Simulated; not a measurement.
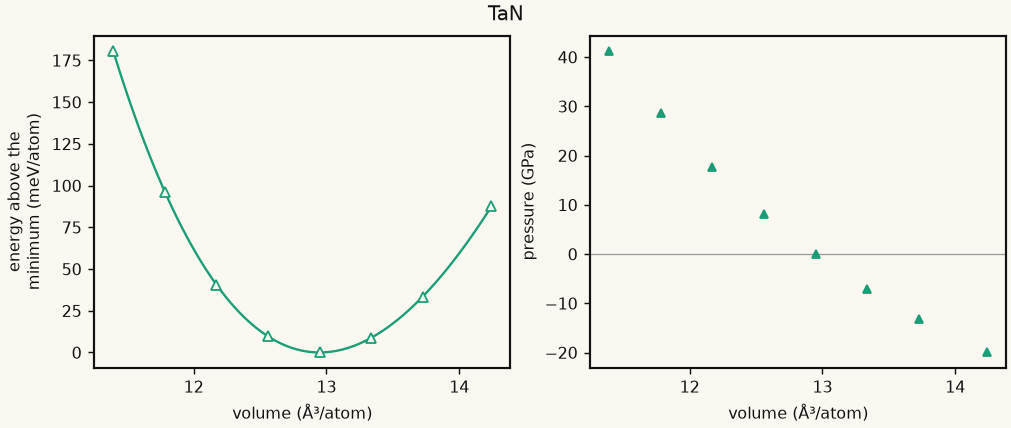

Plotted: energy above the minimum and pressure against volume for TaN, space group P6_3mc (No. 186).

Structure:
```xyz
4
Lattice="3.1345 0.0000 0.0000 -1.5672 2.7145 0.0000 0.0000 0.0000 6.0869" Properties=species:S:1:pos:R:3 pbc="T T T"
Ta    0.0000    1.8097    0.1904
Ta    1.5672    0.9048    3.2338
N     0.0000    1.8097    2.1530
N     1.5672    0.9048    5.1965
```

Calculation: third-order Birch-Murnaghan fit to density functional energies at scaled volumes of the given relaxed cell, shape and atoms relaxed at each volume (as far as symmetry leaves them free); energies count from the fitted minimum; plane waves with PAW datasets, Γ-centred k mesh. Level: r2SCAN, no spin polarisation.

- wave cutoff: 500 eV
- k mesh: 18×18×8
- occupations: Gaussian
- smearing width: 0.1 eV

> What equilibrium volume and bulk modulus follow from the curve?

A third-order Birch–Murnaghan fit gives V0 = 12.95 Å³/atom, B0 = 253 GPa and B′ = 3.8.

> How does the pressure vary with volume?

It falls from 41.26 GPa at volume 11.394 Å³/atom to −19.99 GPa at 14.242 Å³/atom, and changes sign near 12.95 Å³/atom.

> Is there a gap?

No, the levels on the k mesh show a metal at every point.

Wall time of the runs with 4 atoms in the input, where recorded: r2SCAN cell relaxation, 61 s; r2SCAN fixed-volume relaxation (7 runs), 78 s to 3 min each. They ran on one thread of various AMD EPYC and Intel Xeon processors. This isn't a like-for-like benchmark. The hosts were shared, so the times are rough. The program was a development build.
